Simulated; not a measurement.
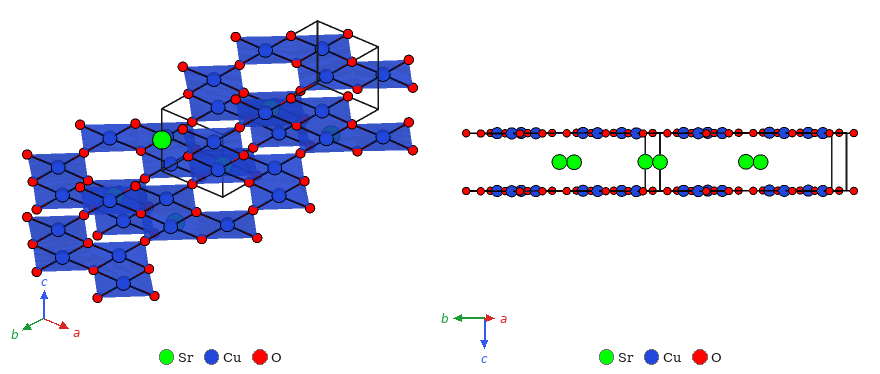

Polyhedra are drawn about Cu (bonds: Cu–O below 2.2 Å); other atoms are plain spheres. Two views of the same piece.

SrCu₂O₃ (space group Cmmm, No. 65): a calculation's input that goes back to an entry of the Crystallography Open Database (an earlier step may have relaxed or displaced it).

Sharing among the drawn polyhedra:

```
site   polyhedron  corner-sharing neighbours  edge-sharing  face-sharing   bond (Å)
  Cu  CuO4 square                          3             2             0  1.90–1.97
```

They form layers of corner- and edge-sharing squares parallel to (001). Their corner atoms also have Sr as close neighbours (those links are not drawn).

Cost: the run behind this (6 atoms in its input) took 2.1 min on 2 threads (processor not recorded). The program was a development build.
